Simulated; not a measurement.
Consider ZnCu.

The calculation's input:

```
crystal:
  lattice:
    - [2.945, 0.0, 0.0]
    - [0.0, 2.945, 0.0]
    - [0.0, 0.0, 2.945]
  atoms:
    - { symbol: Zn, position: [0.5, 0.5, 0.5] }
    - { symbol: Cu, position: [-0.0171538705, -0.0171538705, -0.0171538705] }
basis:
  ecutwfc: 420
kpoints:
  mp_grid: { grid: [16, 16, 16] }
hamiltonian:
  xc: pbe
scf:
  occupations: { method: gaussian, width: 0.15 }
output:
  forces: true
  stress: true
  eigenvalues: true
  write_density: true
  write_potential: true
  elf: true
  volumetric_format: npy
```

Launched as:

```sh
dft run input.yaml --threads 1 --pin off --max-ram 2560MiB --backend cpu --events-out ev --progress --plain --runs-dir out
```

Below, planes, directions and counts refer to the conventional cell (a = 4.16 Å, b = 4.16 Å, c = 5.10 Å, α = 90.00°, β = 90.00°, γ = 120.00°).

Space group R3m; changed on purpose from its base cell (all Cu atoms moved +0.087 Å, as atom 2 towards its neighbour atom 1 (Zn) at 2.550 A); not relaxed (largest force 0.4 eV/Å); computed pressure about 3 GPa in this cell; computed without spin polarisation.

Theory: DFT PBE, scalar-relativistic, plane waves, PAW.

What will maps of the valence pseudo-density and electron localisation function show?

Zn–Cu (2.46 Å): the density is about 0.31 e/Å³ at the midpoint; the ELF is about 0.25 at the midpoint: no localised pair shows between them.
Zn–Cu (2.64 Å): the density is about 0.23 e/Å³ at the midpoint; the ELF is about 0.25 at the midpoint; no localised pair shows between them.

Metal or insulator at this level of theory?

It has no gap at the Fermi level at this level of theory.

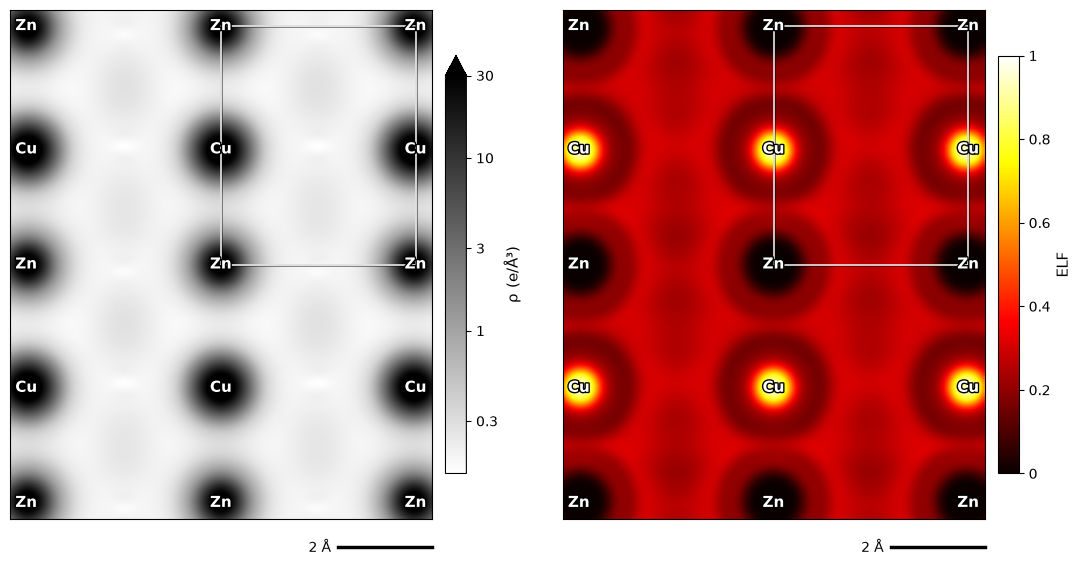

Computed valence pseudo-density and electron localisation function on the (010) plane of the conventional cell, in this order. 

In a PAW calculation such maps are meaningful between the atoms, not at the nuclei.

Timing: the PBE single point behind this (2 atoms in its input) took 25 s of wall time on one thread of Arm Neoverse V1, with a peak memory of 0.48 GiB. The host was shared, so the time is rough. The program was a development build.
